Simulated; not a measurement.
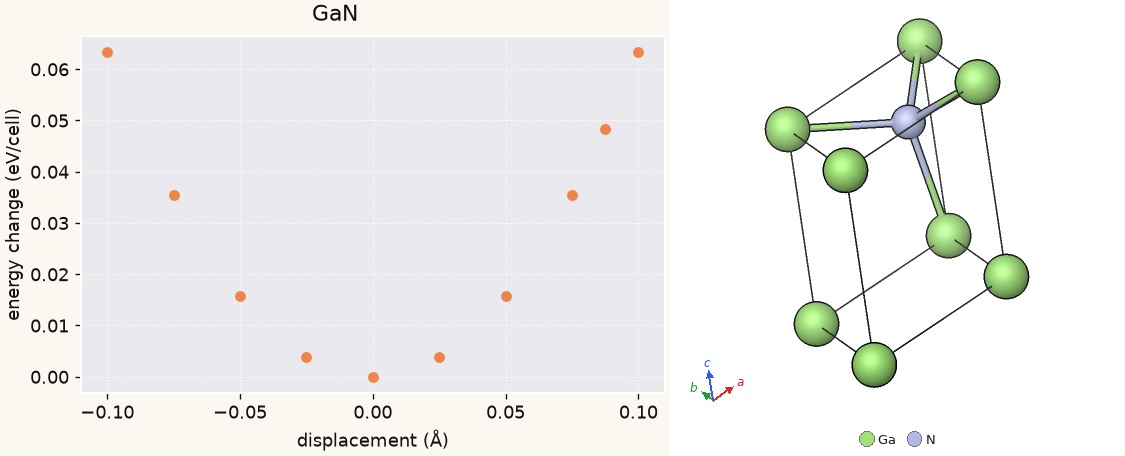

The picture above shows the energy change against displacement for GaN, space group F-43m (No. 216). The cell is drawn beside the plot.

The given structure:
```xyz
2
Lattice="0.0000 2.2535 2.2535 2.2535 0.0000 2.2535 2.2535 2.2535 0.0000" Properties=species:S:1:pos:R:3 pbc="T T T"
Ga    0.0000    0.0000    0.0000
N     3.3803    3.3803    3.3803
```

Computed with an electronic-structure code: all atoms of one element of a crystal moved along a line, all else fixed, by plane-wave density functional theory with PAW datasets, free energies less that of the undisturbed cell; scalar-relativistic. Level: r2SCAN, no spin polarisation.

- wave cutoff: 500 eV
- k mesh: 10×10×10
- occupations: Gaussian
- smearing width: 0.05 eV
- k shift: (0, 0, 0) (mesh steps)
- start: as given
- moved element: N
- direction: (0.7071, −0.7071, 0) (Cartesian unit vector)

The points at displacement −0.075, −0.025, 0.05 and 0.1 follow from computed ones by symmetry.

> Is the given structure stable along this path?

Yes: the energy rises on both sides of the starting structure, which is therefore a minimum along this path.

> What does the calculation give for the harmonic force constant k (E = k x²/2 near the start)?

12.6 eV/Å².

Limits of the calculation: reference crystal is not relaxed.

The computed values:

```tsv
displacement (Å)	energy change (eV/cell)
-0.1000	0.0633
-0.0750	0.0355
-0.0500	0.0157
-0.0250	0.0039
0.0000	0.0000
0.0250	0.0039
0.0500	0.0157
0.0750	0.0355
0.0875	0.0484
0.1000	0.0633
```

Run times: 6 of the runs behind this (r2SCAN single point; inputs of 2 atoms) took 3.4 to 9.5 s of wall time each (median 8.7 s), on one thread of Intel Xeon Platinum 8488C (Sapphire Rapids), where recorded. Some hosts were shared with other jobs. The program was a development build.
